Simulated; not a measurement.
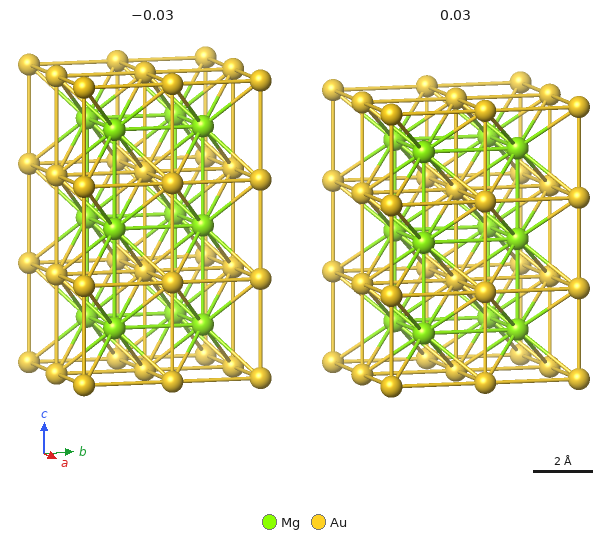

Solid MgAu (set up in Pm-3m), under biaxial strain in the a–b plane (c relaxed, atoms fixed by symmetry), with energies (extrapolated to zero smearing) counted from the relaxed crystal, which is the row at zero. The picture shows the first and the last member. Style: ball-and-stick. Shown: the cell of the calculation, repeated 2 × 2 × 3 with one cell outlined, slightly off an axis.

Computed with an electronic-structure code: DFT PBEsol, scalar-relativistic, plane waves, PAW. (plane-wave cutoff 420 eV; k-point mesh 14 × 14 × 14; occupations gaussian; smearing width 0.1 eV; no spin polarisation; force threshold 0.008 eV/Å)

| strain | energy (meV/atom) | a (Å) | c (Å) |
| --- | --- | --- | --- |
| −0.03 | 7.16 | 3.160 | 3.420 |
| −0.02 | 3.30 | 3.193 | 3.355 |
| −0.01 | 0.31 | 3.225 | 3.306 |
| 0.0 | 0.00 | 3.258 | 3.258 |
| 0.01 | ? | ? | ? |
| 0.02 | 3.74 | 3.323 | 3.175 |
| 0.03 | 8.67 | 3.356 | 3.128 |

Q: Estimate the missing row from the others, and compare with the calculation.

A: A parabola through three neighbouring rows (0.0, 0.02, 0.03) gives, with Lagrange weights, (0.3333)(0.00) + (1.0000)(3.74) + (−0.3333)(8.67) = 0.85 meV/atom. The calculation gives 0.87 meV/atom (a = 3.291 Å, c = 3.218 Å). The estimate is 0.02 meV/atom too low. From the first member to the last: Au–Au 3.420 → 3.128 Å, Mg–Mg 3.420 → 3.128 Å, Au–Au 3.160 → 3.356 Å.

The whole series:

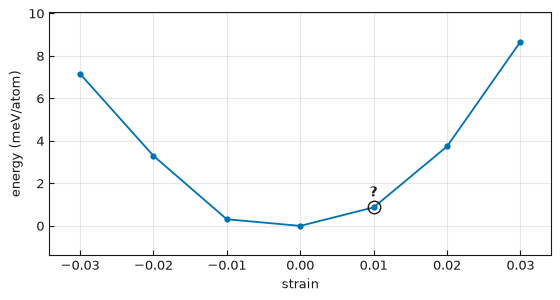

Wall times with 2 atoms in the input, where recorded: PBEsol single point, 5 s; PBEsol cell relaxation (6 runs), 38 to 49 s each. They ran on one thread (processor not recorded). Each time covers all that its run computed. The program was a development build.
